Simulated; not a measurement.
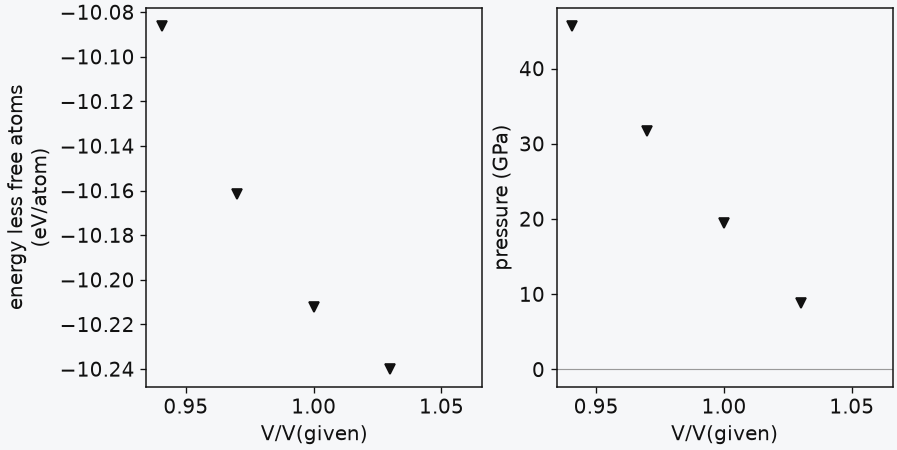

The picture above shows the energy less free atoms and pressure against V/V(given) for NbC, space group Fm-3m (No. 225).

Cell as given: a = 3.111 Å, b = 3.111 Å, c = 3.111 Å, α = 60.00°, β = 60.00°, γ = 60.00°; 2 atoms.

Computed with an electronic-structure code: periodic Kohn-Sham DFT of a crystal at fixed atoms, scaled to the stated factor times the given cell; pressure positive in compression, energy less spherical unpolarised free atoms. Level: PBE.

method all-electron LAPW; relativity scalar; k mesh 14×14×14; occupations Fermi–Dirac; smearing width 0.05 eV; basis error target 1 (meV/atom); nucleus Gaussian.

V(given) is 10.65 Å³/atom.

The point at V/V(given) 1.060 is left out of the plot. What does the calculation give there?

```
V/V(given)  energy less free atoms (eV/atom)  pressure (GPa)
     1.060                          -10.2485            -0.3
```

Cost: 5 timed runs behind this (inputs of 2 atoms) took 20 to 24 s of wall time each (median 21 s), on one thread (processor not recorded). The program was a development build.
